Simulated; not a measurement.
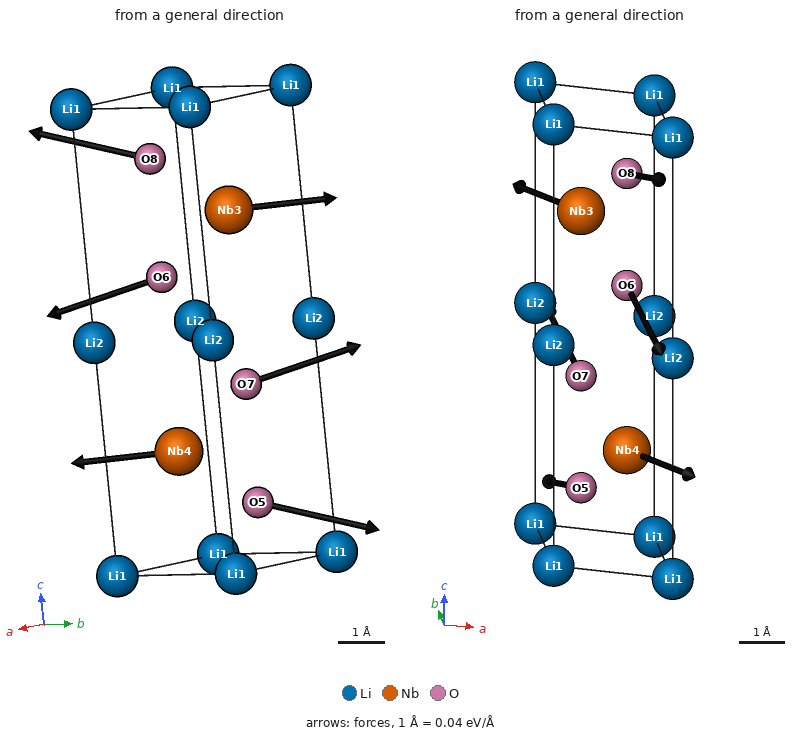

The figure gives a spheres-only picture of the atoms, viewed from two general directions. The cell (the run's own, in a reduced setting) is outlined; an atom on or near a face, edge or corner is repeated at each equivalent position. The arrows are the computed forces on the atoms.

System: LiNbO2. Results below were computed with DFT r2SCAN, scalar-relativistic, plane waves, PAW; the settings were a 500 eV plane-wave basis, k-points about 0.22 Å⁻¹ apart, Gaussian smearing of 0.05 eV, no spin polarisation.

Has this structure been optimised to equilibrium?

Answer. No. The atoms still feel forces of up to about 0.1 eV/Å, above a usual threshold of 0.01 to 0.03 eV/Å.

Where does the largest force act?

Answer. All O atoms, about 0.1 eV/Å.

Its origin is a structure as deposited in the Crystallography Open Database. The cell was then strained or its atoms displaced on purpose. The program was used for an electronic-structure calculation on it.

Time and hardware: the r2SCAN single point behind this (8 atoms in its input) took 16 s of wall time on 2 threads of Intel Xeon 6975P-C (Granite Rapids), with a peak memory of 1 GiB. The host was shared, so the time is rough. The program was a development build.
